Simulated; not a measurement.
C (P6_3/mmc, No. 194): the geometry relaxed with DFT, PBEsol, plane waves (420 eV) with PAW, scalar-relativistic.

```
C
1.0
     2.45895    0.00000    0.00000
    -1.22947    2.12951    0.00000
     0.00000    0.00000    7.17617
C
4
Cartesian
  0.0000 0.0000 1.7940
  0.0000 0.0000 5.3821
  0.0000 1.4197 1.7940
  1.2295 0.7098 5.3821
```

What will a HAADF-like image along [421] show? The image is simulated as a sum over atoms of Z^1.7, blurred by a 0.50 Å probe (no channelling). The probe carries 15 % of its weight in a tail 2.5 times as wide. Shot noise was added.

The columns repeat on a centred rectangular net of 2.46 × 2.74 Å (plane group c2mm). The brightest columns hold 2 C per repeat; in falling brightness follow 1 C (about 50 %). Brightness is counted from the darkest point of the image. The shortest distance between visible columns is 0.91 Å in projection. Along the beam the structure repeats every 11.14 Å (by the cell; the image doesn't show it).

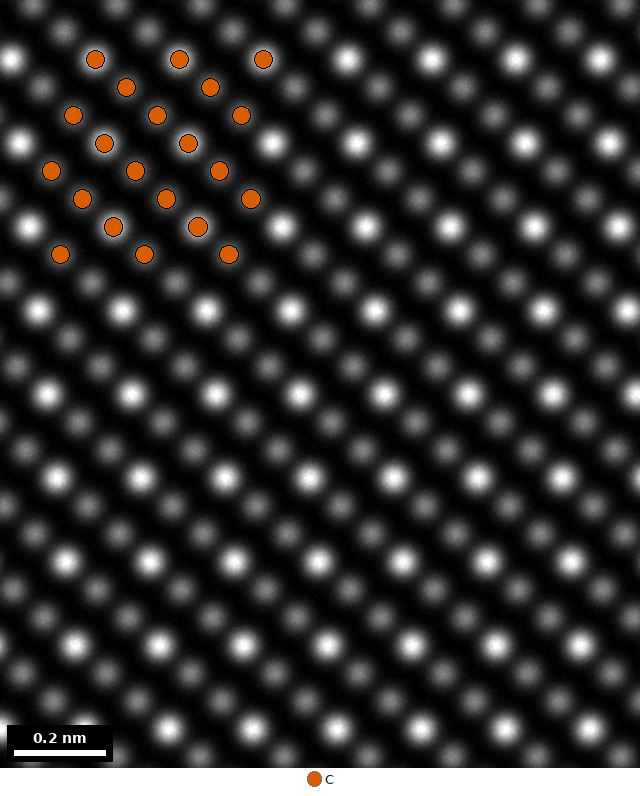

The simulated image, with the columns of the model marked in one corner.

Run time: a run of the PBEsol relaxation behind this (4 atoms in its input) took 2 s of wall time on 4 threads (processor not recorded). The program was a development build.
